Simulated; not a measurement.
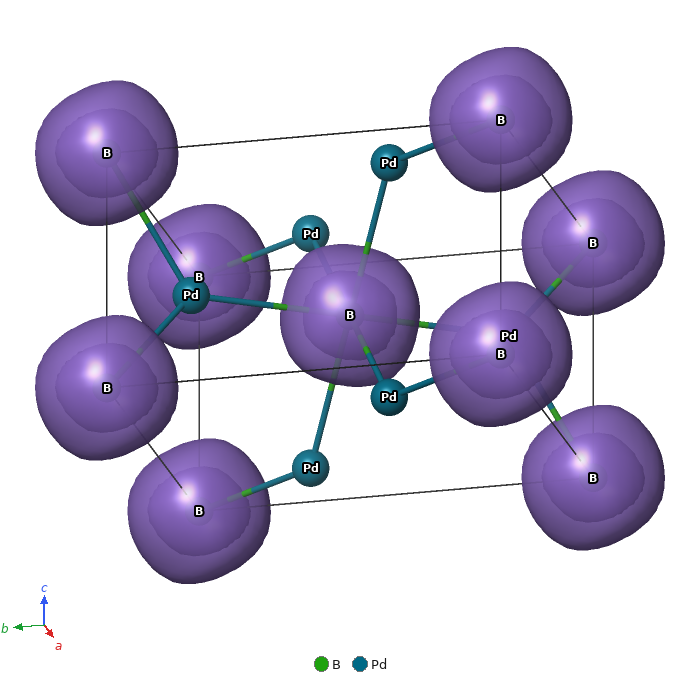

Figure 1: BPd2. Isosurface of the electron localisation function at 0.55 (purple), seen at an oblique angle. Core shells and regions of very low density are left out. Sticks mark near contacts.

Space group Pnnm.

Computed with DFT PBE, scalar-relativistic, plane waves, PAW.

Core electrons are frozen (PAW), and the valence fields are smoothed inside the atomic spheres.

Q: Identify the bonds, lone pairs and shells in this picture.

A: At this value the surface marks out two regions wrapped around B (the valence shell of each), counted in one cell of 6 atoms. Any copies at cell faces, edges or corners count once. Along the contacts the grid gives the following. B–Pd (2.12 Å): the ELF peaks at about 0.65 in the valence shell of B, 0.7 Å from its nucleus, and is about 0.35 at the midpoint.

Q: Metal or insulator at this level of theory?

A: It has no gap at the Fermi level at this level of theory.

Timing: the PBE cell relaxation behind this (6 atoms in its input) took 94 s of wall time on 4 threads of Intel Xeon at 2.5 GHz (Skylake/Cascade Lake), with a peak memory of 0.76 GiB. The host was shared, so the time is rough. The program was a development build.
